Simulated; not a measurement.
# TiRh (Pm-3m): notebook

The runs below take TiRh through relaxation of cell and atoms, single point, with revPBE, BLYP, PBE.

All numbers are computed with an electronic-structure code; they aren't measurements. Logs are shortened: lines on timing, memory, paths and dates and some standing lists are left out, and cuts for length are marked.

### Step 1. Starting point

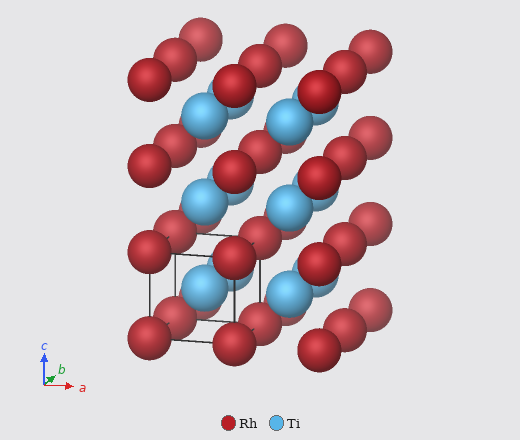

The structure, seen slightly off an axis (rhodium red, titanium blue).

The cell comes from a database or a generator and needn't be the stable form of this composition.

### Step 2. Relaxation of cell and atoms, revPBE

File input.yaml:

```yaml
crystal:
  lattice:
    - [3.115202, 0.0, 0.0]
    - [0.0, 3.115202, 0.0]
    - [0.0, 0.0, 3.115202]
  atoms:
    - { symbol: Rh, position: [0.0, 0.0, 0.0] }
    - { symbol: Ti, position: [0.5, 0.5, 0.5] }
hamiltonian:
  xc: revpbe
  pseudopotentials: { kind: paw }
kpoints:
  mp_grid: { grid: [9, 9, 9] }
scf:
  occupations: { method: fermi_dirac, width: 0.05 }
output:
  forces: true
  stress: true
  eigenvalues: true
relax:
  f_tol: 0.01
  max_steps: 40
  cell: { stress_tol: 0.05 }
```

Potentials or basis: built-in PAW.

On the command line:

```bash
$ dft run input.yaml --threads 2 --pin off --max-ram 5632MiB --backend cpu --events-out ev --progress --plain --runs-dir out
```

Log:

```text
Warning: RAYON_NUM_THREADS=2 ignored (pool sized by the plan → 2); use --threads N
Engine: dft, aarch64-unknown-linux-gnu
Pseudopotentials: kind: paw
Pseudopotential: Rh, paw, valence charge 17, recommended cutoff 420 eV (normal), Rh.paw
Pseudopotential: Ti, paw, valence charge 12, recommended cutoff 420 eV (normal), Ti.paw
Functional definition: revPBE
  parameter kappa = 1.245
  parameter beta = 0.06672455060314922
  exchange = pbe_x(kappa = kappa, mu = beta*pi^2/3)
  correlation = pbe_c(beta = beta)
Crystal: 2 atoms, lattice volume = 30.231 Å³
Basis set: ecut = 420 eV, 619 PW (Γ), exchange–correlation on 48×48×48 points (8 copies of the dense FFT grid, shifted against one another)
Bands: 19, of which v1, the nominal top of the filled ones, is band 15 counted from 1 (14 counted from 0)
Symmetry: 48 space group operations
Space group: Pm-3m (ITA 221), of the structure as read, at distance tolerance 3.1e-5 Å
k-points: 35 of 729
Non-local potential: Rh, projectors of the file, l = 0: 3, l = 1: 2, l = 2: 2, l = 3: 1
Non-local potential: Ti, projectors of the file, l = 0: 3, l = 1: 2, l = 2: 3, l = 3: 1
PAW form: soft (Blöchl's): semilocal exchange-correlation on the pseudo side does not see the compensation charge
PAW frozen core: Rh, regenerated for the run's functional, and the local potential with it (the file was generated under x = pbe(κ = 0.804, μ = 0.2195149727645171), c = pbe(β = 0.06672455060314922))
PAW frozen core: Ti, regenerated for the run's functional, and the local potential with it (the file was generated under x = pbe(κ = 0.804, μ = 0.2195149727645171), c = pbe(β = 0.06672455060314922))
PAW one-centre angular grid: Rh, 590 points (default); XC on 64 Gauss nodes
PAW one-centre angular grid: Ti, 590 points (default); XC on 64 Gauss nodes
Initial density: superposition of atomic densities (neutral atoms: chi_scale 0, normalization atom), corrected by the library's trained network
Initial wavefunctions: pseudopotential atomic-orbital guess
Functional: x = revpbe(κ = 1.245, μ = 0.2195149727645171), c = pbe(β = 0.06672455060314922)
SCF iter   1: F=—  HF=-8912.439392 eV  |F-HF|=—  |Δ(HF+E_count)|=         —  Δρ=3.35e-3  dr2=2.90e-3  ethr=1.77e-3  ⟨swp⟩=4.1  Hψ=2614  notcnv=0
preconditioner: auto → none  [metal: Δε(μ)=0.001 eV  Ē_g=4.561 eV  σ=0.050 eV  W_gap=0.01  n_scr=6 (ndim 8)  ℏωp=24.4 eV  f_vac=0.000  D(μ)=3.74/eV (n_scr^D=56)  sad-step TF]
SCF iter   2: F=—  HF=-8912.439869 eV  |F-HF|=—  |Δ(HF+E_count)|=   4.77e-4  Δρ=2.02e-3  dr2=1.46e-3  ethr=9.99e-6  ⟨swp⟩=1.9  Hψ=1085  notcnv=0
SCF iter   3: F=—  HF=-8912.439826 eV  |F-HF|=—  |Δ(HF+E_count)|=   4.28e-5  Δρ=5.18e-4  dr2=1.19e-4  ethr=5.04e-6  ⟨swp⟩=1.0  Hψ=665  notcnv=0
SCF iter   4: F=—  HF=-8912.439814 eV  |F-HF|=—  |Δ(HF+E_count)|=   1.17e-5  Δρ=1.67e-4  dr2=3.82e-6  ethr=4.11e-7  ⟨swp⟩=2.1  Hψ=809  notcnv=0
SCF iter   5: F=—  HF=-8912.439817 eV  |F-HF|=—  |Δ(HF+E_count)|=   3.12e-6  Δρ=2.41e-5  dr2=7.99e-8  ethr=1.32e-8  ⟨swp⟩=2.1  Hψ=900  notcnv=0
SCF iter   6: F=-8912.439817 eV  HF=-8912.439817 eV  |F-HF|=4.26e-10  |Δ(HF+E_count)|=   9.60e-9  Δρ=2.09e-6  dr2=7.05e-10  ethr=2.76e-10  ⟨swp⟩=2.1  Hψ=2206  notcnv=0
[... 36 lines left out ...]
SCF iter   5: F=-8912.441848 eV  HF=-8912.441848 eV  |F-HF|=0.00e0  |Δ(HF+E_count)|=  7.64e-10  Δρ=8.93e-8  dr2=1.32e-12  ethr=1.00e-12  ⟨swp⟩=1.0  Hψ=665  notcnv=0
SCF iter   6: F=-8912.441848 eV  HF=-8912.441848 eV  |F-HF|=0.00e0  |Δ(HF+E_count)|=  3.64e-12  Δρ=1.32e-8  dr2=2.28e-14  ethr=1.00e-12  ⟨swp⟩=3.1  Hψ=2500  notcnv=0
SCF 4 converged in 6 iterations: F = -8912.441848 eV  dr2 = 2.28e-14
relax step   4: F+E_penalty+E_count = -8912.44184790 eV  Δ(F+E_penalty+E_count) = -1.547e-4 eV  max|allowed force component| = 1.841e-30 eV/Å  Δτ_max = 0.0000 Å  P = -0.037 GPa  Ω = 30.567 Å³  stress off target by 3.67e-2 GPa  SCF on the basis re-selected at this cell (its energy is not comparable with the rows above)  (6 SCF iters)
basis re-selected at this cell: Δ(F+E_penalty+E_count) = -1.547e-4 eV, ΔP = -0.006 GPa vs the last step (what re-selecting the basis moved, of the pressure what is left beyond the Pulay correction that the steps carried, after the strain that the cell walked since its last selection, with what the two solves' SCF thresholds leave and, on support functions, any second-order correction that the steps lacked; it is no measure of the basis error at this ecutwfc). This SCF's stress stands 3.67e-2 GPa from its target on what of the cell is left free (relax.cell.stress_tol is 5.00e-2 GPa) and its largest allowed force component is 1.84e-30 eV/Å (relax.f_tol is 1.00e-2 eV/Å): within both
SCF converged after 6 iterations
Free energy (F): -8912.441848 eV
Harris-Foulkes:  -8912.441848 eV  (|F-HF|=0.00e0)
Internal energy: -8912.412450 eV  (E = F + TS)
E sigma→0 (E₀):  -8912.427149 eV
Entropy (-TS):   -0.029398 eV (-14.699 meV/atom)
Fermi energy:    18.197979 eV
--- Per-component energies (eV) ---
  E_band       = -270.432651
  E_kinetic    = 845.506209
  E_local      = -2511.942085  (includes V_loc(G=0)·N_el)
  E_nonlocal   = 360.322449
  E_hartree    = 938.728972
  E_xc         = -320.246924
  E_vxc        = -401.216119  (∫ρ·V_xc dr)
  E_paw        = -4642.278244  (= ΣΔE_a)
  E_vpaw       = -440.562100  (= ΣTr[D̂ρ^β])
  E_aug_tail   = 0.001044  (compensation charges beyond the density's cutoff)
  E_ewald      = -3582.391214
  E_core_change = -0.112657  (= ΣΔE_core)
  E_smearing   = -0.029398  (= −TS)
  E_closure    = -0.000000  (closes the sum)
  Σ components = -8912.441848   (vs F -8912.441848, Δ=0.00e0)
--- Forces (eV/Å), atoms counted from 1 ---
  atom   1  Rh     0.00000000    -0.00000000    -0.00000000
  atom   2  Ti     0.00000000    -0.00000000     0.00000000
  max |Σ_I F_I| component: 4.73e-30 eV/Å
--- Stress (GPa, compression-positive) ---
       -0.036727       0.000000      -0.000000
        0.000000      -0.036727       0.000000
       -0.000000       0.000000      -0.036727
  P = ⅓ Tr σ = -0.0367 GPa (-0.367 kbar)
--- Band table (eV; the first three rows and the last of 35) ---
  k-point 0: bands = ["-60.6783", "-39.5268", "-28.5463", "-28.5463", "-28.5463", "-15.6220", "-15.6220", "-15.6220", "10.7572", "13.1230", "13.1230", "15.8701", "15.8701", "15.8701", "18.9366", "18.9366", "20.5441", "20.5441", "20.5441"]
  k-point 1: bands = ["-60.6776", "-39.5252", "-28.5550", "-28.5453", "-28.5453", "-15.6450", "-15.6214", "-15.6214", "10.9933", "13.2263", "13.2754", "15.8312", "15.8312", "15.9311", "18.7602", "18.9994", "20.2037", "20.2037", "20.4492"]
  k-point 2: bands = ["-60.6761", "-39.5211", "-28.5768", "-28.5426", "-28.5426", "-15.7029", "-15.6199", "-15.6199", "11.6567", "13.5185", "13.6802", "15.7380", "15.7380", "16.0971", "18.2852", "19.1331", "19.5046", "19.5046", "20.1983"]
  k-point 34: bands = ["-60.6636", "-39.4788", "-28.6086", "-28.6082", "-28.6082", "-15.7721", "-15.7721", "-15.7705", "14.1289", "14.2353", "14.2353", "16.2284", "16.2284", "16.3262", "17.6098", "17.6098", "20.4409", "20.4409", "25.2579"]
--- Relaxed structure (3 steps of the walk, 3 accepted, 1 SCFs on fresh bases) ---
  F+E_penalty+E_count = -8912.44184790 eV   max|allowed force component| = 1.841e-30 eV/Å   (the final SCF, on the basis selected at the relaxed cell)
  cell:  # Å, volume = 30.5673 Å³
    - [3.126696468111021, 6.459890021798854e-34, 0.0]
    - [6.459890021798854e-34, 3.126696468111021, -1.2839532962581572e-34]
    - [0.0, -1.2839532962581572e-34, 3.126696468111021]
  atoms:
    - { symbol: Rh, position: [-3.2199790341108774e-36, 9.659937102317624e-37, -1.6099895170578183e-37] }
    - { symbol: Ti, position: [0.5, 0.5, 0.5] }
```

Run time: 2.6 s. Hardware: 2 threads of Arm Neoverse V2, shared host; peak memory 0.31 GiB.

Results:

* Free energy: -8912.4418 eV
* Relaxed volume: 15.28 Å³/atom
* Relaxed cell: a = 3.127 Å, b = 3.127 Å, c = 3.127 Å, α = 90.00°, β = 90.00°, γ = 90.00°
* Space group after relaxing (to 0.05 Å): Pm-3m (No. 221)
* Energy gained by relaxing: 1.0 meV/atom
* Ionic steps: 4
* Pressure after relaxing: 0.0 GPa
* Band gap on the k mesh: none (metal or under the smearing width)

The path:
```tsv
step	energy change (eV)	largest force (eV/Å)	volume (Å³)
1	0.0000	0.0000	30.23
2	-0.0004	0.0000	30.84
3	-0.0019	0.0000	30.57
4	-0.0020	0.0000	30.57
```

Final structure:
```xyz
2
Lattice="3.1267 0.0000 0.0000 0.0000 3.1267 0.0000 0.0000 0.0000 3.1267" Properties=species:S:1:pos:R:3 pbc="T T T"
Rh    0.0000    0.0000    0.0000
Ti    1.5633    1.5633    1.5633
```

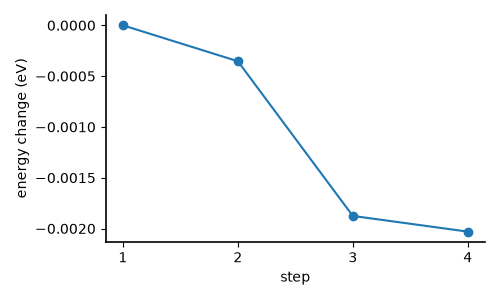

Energy along the run.

Caveat: the plane-wave basis is chosen anew once the cell has moved, so the energies of steps on either side of that aren't comparable; the PAW data sets come from PBE, with cores solved anew for the run's functional, which leaves a small shift of forces and pressure.

### Step 3. Relaxation of cell and atoms, BLYP

input.yaml, as its differences from that of step 2:

```diff
@@ -9,3 +9,3 @@
 hamiltonian:
-  xc: revpbe
+  xc: blyp
   pseudopotentials: { kind: paw }
```

Potentials or basis: built-in PAW.

On the command line:

```bash
$ dft run input.yaml --threads 2 --pin off --max-ram 5632MiB --backend cpu --events-out ev --progress --plain --runs-dir out
```

Wall time 3.2 s (2 threads of Arm Neoverse V2, shared host); peak memory 0.31 GiB.

It converged, with:

```
Free energy                            : -8924.5118 eV
Relaxed volume                         : 15.64 Å³/atom
Relaxed cell                           : a = 3.151 Å, b = 3.151 Å, c = 3.151 Å, α = 90.00°, β = 90.00°, γ = 90.00°
Space group after relaxing (to 0.05 Å) : Pm-3m (No. 221)
Energy gained by relaxing              : 10.0 meV/atom
Ionic steps                            : 5
Pressure after relaxing                : 0.0 GPa
Band gap on the k mesh                 : none (metal or under the smearing width)
```

The path:
```csv
step,energy change (eV),largest force (eV/Å),volume (Å³)
1,0.0000,0.0000,30.23
2,-0.0064,0.0000,32.18
3,-0.0195,0.0000,31.34
4,-0.0195,0.0000,31.29
5,-0.0200,0.0000,31.29
```

Final structure:
```
Rh Ti
1.0
     3.15103    0.00000    0.00000
     0.00000    3.15103    0.00000
     0.00000    0.00000    3.15103
Rh Ti
1 1
Direct
  0.00000 0.00000 0.00000
  0.50000 0.50000 0.50000
```

Levels at points of the mesh, in eV from the Fermi level:
```
           k point  band 11  band 12  band 13  band 14  band 15  band 16  band 17  band 18
(0.00, 0.00, 0.00)    -4.83    -2.26    -2.26    -2.26     0.71     0.71     2.20     2.20
```

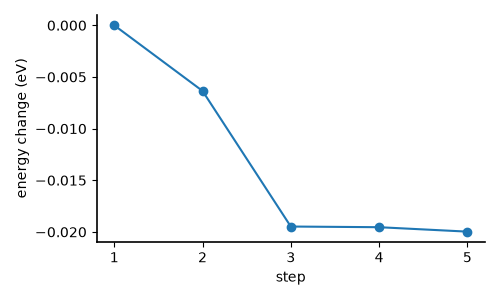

Energy along the run.

Caveat: the plane-wave basis is chosen anew once the cell has moved, so the energies of steps on either side of that aren't comparable; the PAW data sets come from PBE, with cores solved anew for the run's functional, which leaves a small shift of forces and pressure.

### Step 4. Single point, PBE

input.yaml, as its differences from that of step 3:

```diff
@@ -9,3 +9,3 @@
 hamiltonian:
-  xc: blyp
+  xc: pbe
   pseudopotentials: { kind: paw }
@@ -14,3 +14,3 @@
 scf:
-  occupations: { method: fermi_dirac, width: 0.05 }
+  occupations: { method: gaussian, width: 0.012 }
 output:
@@ -19,5 +19 @@
   eigenvalues: true
-relax:
-  f_tol: 0.01
-  max_steps: 40
-  cell: { stress_tol: 0.05 }
```

Potentials or basis: built-in PAW.

On the command line:

```bash
$ dft run input.yaml --threads 2 --pin off --max-ram 5632MiB --backend cpu --events-out ev --progress --plain --runs-dir out
```

Log:

```text
Warning: RAYON_NUM_THREADS=2 ignored (pool sized by the plan → 2); use --threads N
[... 4 set-up lines as earlier in the session ...]
Functional definition: PBE
  parameter kappa = 0.804
[... 3 set-up lines as earlier in the session ...]
Crystal: 2 atoms, lattice volume = 30.231 Å³
Basis set: ecut = 420 eV, 619 PW (Γ), exchange–correlation on 48×48×48 points (8 copies of the dense FFT grid, shifted against one another)
Bands: 19, of which v1, the nominal top of the filled ones, is band 15 counted from 1 (14 counted from 0)
[... 2 set-up lines as earlier in the session ...]
k-points: 35 of 729
[... 7 set-up lines as earlier in the session ...]
Functional: x = pbe(κ = 0.804, μ = 0.2195149727645171), c = pbe(β = 0.06672455060314922)
SCF iter   1: F=—  HF=-8903.984747 eV  |F-HF|=—  |Δ(HF+E_count)|=         —  Δρ=2.65e-3  dr2=7.04e-4  ethr=1.77e-3  ⟨swp⟩=5.0  Hψ=2698  notcnv=0
[... 10 lines left out ...]
Free energy (F): -8903.985371 eV
Harris-Foulkes:  -8903.985371 eV  (|F-HF|=2.44e-10)
Internal energy: -8903.984092 eV  (E = F + TS)
E sigma→0 (E₀):  -8903.984732 eV
Entropy (-TS):   -0.001278 eV (-0.639 meV/atom)
Fermi energy:    18.369433 eV
--- Per-component energies (eV) ---
  E_band       = -265.595673
  E_kinetic    = 845.999879
  E_local      = -2493.367968  (includes V_loc(G=0)·N_el)
  E_nonlocal   = 361.740344
  E_hartree    = 931.496259
  E_xc         = -320.142345
  E_vxc        = -401.529482  (∫ρ·V_xc dr)
  E_paw        = -4634.101734  (= ΣΔE_a)
  E_vpaw       = -441.432398  (= ΣTr[D̂ρ^β])
  E_aug_tail   = 0.000990  (compensation charges beyond the density's cutoff)
  E_ewald      = -3595.609516
  E_smearing   = -0.001278  (= −TS)
  E_closure    = -0.000000  (closes the sum)
  Σ components = -8903.985371   (vs F -8903.985371, Δ=0.00e0)
--- Forces (eV/Å), atoms counted from 1 ---
  atom   1  Rh    -0.00000000     0.00000000     0.00000000
  atom   2  Ti     0.00000000     0.00000000    -0.00000000
  max |Σ_I F_I| component: 3.94e-30 eV/Å
--- Stress (GPa, compression-positive) ---
       -0.860903       0.000000       0.000000
        0.000000      -0.860903       0.000000
        0.000000       0.000000      -0.860903
  P = ⅓ Tr σ = -0.8609 GPa (-8.609 kbar)
--- Band table (eV; the first three rows and the last of 35) ---
  k-point 0: bands = ["-60.5273", "-39.2436", "-28.3948", "-28.3948", "-28.3948", "-15.3879", "-15.3879", "-15.3879", "10.8671", "13.2135", "13.2135", "16.0101", "16.0101", "16.0101", "19.1065", "19.1065", "20.7464", "20.7464", "20.7464"]
  k-point 1: bands = ["-60.5267", "-39.2419", "-28.4038", "-28.3937", "-28.3937", "-15.4120", "-15.3873", "-15.3873", "11.1058", "13.3183", "13.3694", "15.9710", "15.9710", "16.0724", "18.9260", "19.1710", "20.3979", "20.3979", "20.6489"]
  k-point 2: bands = ["-60.5250", "-39.2376", "-28.4265", "-28.3909", "-28.3909", "-15.4729", "-15.3858", "-15.3858", "11.7762", "13.6151", "13.7840", "15.8780", "15.8780", "16.2422", "18.4398", "19.3096", "19.6835", "19.6835", "20.3910"]
  k-point 34: bands = ["-60.5118", "-39.1926", "-28.4598", "-28.4594", "-28.4594", "-15.5456", "-15.5456", "-15.5438", "14.2538", "14.3630", "14.3630", "16.3629", "16.3629", "16.4602", "17.7785", "17.7785", "20.6293", "20.6293", "25.5130"]
```

Run time: 0.61 s. Hardware: 2 threads of Arm Neoverse V2, shared host; peak memory 0.3 GiB.

Results:

* Free energy: -8903.9854 eV
* Pressure: -0.9 GPa
* Band gap on the k mesh: none (metal or under the smearing width)

### Step 5. The runs side by side

| task | level | cell | smearing | gap on the mesh (eV) | pressure (GPa) | relaxed volume (Å³/atom) |
| --- | --- | --- | --- | --- | --- | --- |
| relaxation of cell and atoms | revPBE | relaxed | fermi-dirac 0.05 eV | none | 0.0 | 15.28 |
| relaxation of cell and atoms | BLYP | relaxed | fermi-dirac 0.05 eV | none | 0.0 | 15.64 |
| single point | PBE | as given | gaussian 0.012 eV | none | -0.9 | - |

Alike in all rows: potentials or basis built-in PAW; no spin polarisation; k mesh 9 × 9 × 9; cutoff (eV) 420.

Caveats: the plane-wave basis is chosen anew once the cell has moved, so the energies of steps on either side of that aren't comparable (some runs); the PAW data sets come from PBE, with cores solved anew for the run's functional, which leaves a small shift of forces and pressure (some runs).

Absolute energies hang on the potentials; compare differences alone.
